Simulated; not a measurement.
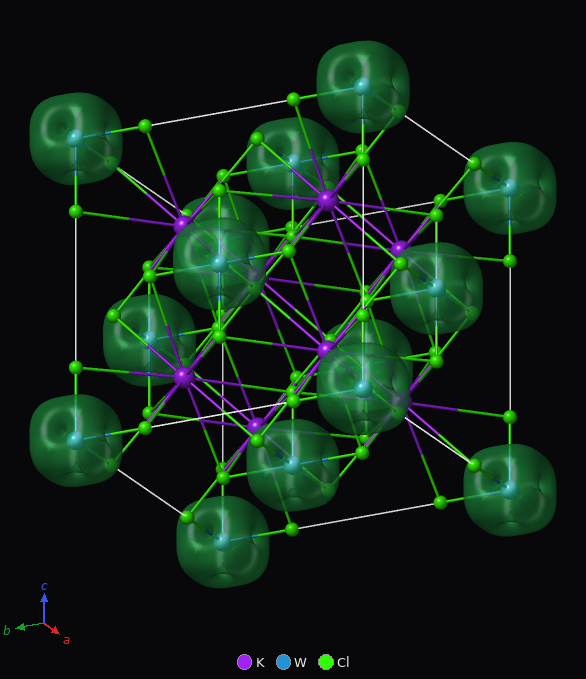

*K$_{2}$WCl$_{6}$. Isosurface of the spin density (up minus down) at +0.03 e/Å³ (green), seen at an oblique angle. Sticks mark near contacts.*

Space group Fm-3m; a structure from a database of computed crystals, not necessarily the ambient phase; started from the database_225 prototype, which need not be the ambient phase; spin-polarised.

The calculation used DFT r2SCAN, scalar-relativistic, plane waves, PAW.

In a PAW calculation such maps are meaningful between the atoms, not at the nuclei.

Describe the spin distribution.

The spin density sits on W: +1.2 μB (×4) in one cell of 36 atoms: parallel moments, as they must be, since the calculation's own cell holds one magnetic site. The cell of the calculation (9 atoms) carries 2.0 μB of net spin moment.

Run time: the r2SCAN cell relaxation behind this (9 atoms in its input) took 9.7 min of wall time on one thread of Arm Neoverse V1, with a peak memory of 1.5 GiB. The host was shared, and the program was a development build.
